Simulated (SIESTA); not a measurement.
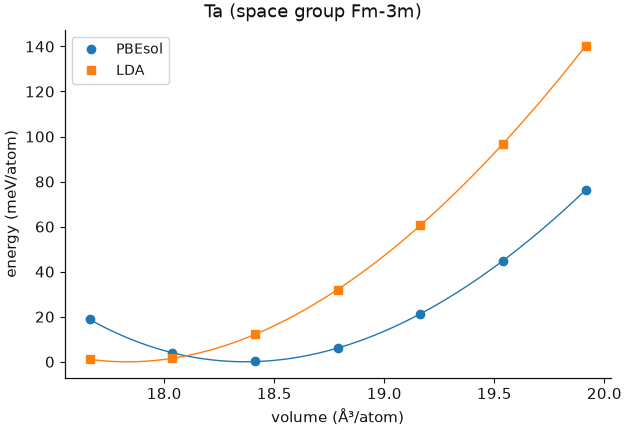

The plot gives the computed energy against volume, with one curve for each functional, for Ta (space group Fm-3m).

Computed with SIESTA 5.4.2: DFT in numerical atomic orbitals with pseudopotentials, no spin polarisation; energies at scaled volumes of the given cell, shape and fractions fixed, counted from the fit's minimum, third-order Birch-Murnaghan fit. All runs: no spin polarisation.

- k mesh: 11×11×11
- occupations: Fermi–Dirac
- smearing width: 0.05 eV
- potentials: PseudoDojo 0.4 standard, converted to PSML, two zetas on semicore shells

Question: Order the curves by fitted equilibrium volume, smallest first.

Answer: LDA 17.832, PBEsol 18.368 Å³/atom.

Question: Order the curves by fitted bulk modulus, smallest first.

Answer: PBEsol 209.7, LDA 216.0 GPa.

Limits of the calculation: mulliken charges mean little with such far-reaching orbitals; short basis over semicore shells.

Timing: 16 timed runs behind this needed 45 s to 6 min of wall time each (median 51 s), on one thread of AMD EPYC 7R43 (Zen 3). Of these: LDA single point (7 runs), 45 to 55 s each; PBEsol equation of state, 6 min. The times give a sense of scale, and aren't a controlled comparison. The hosts were shared with other jobs.
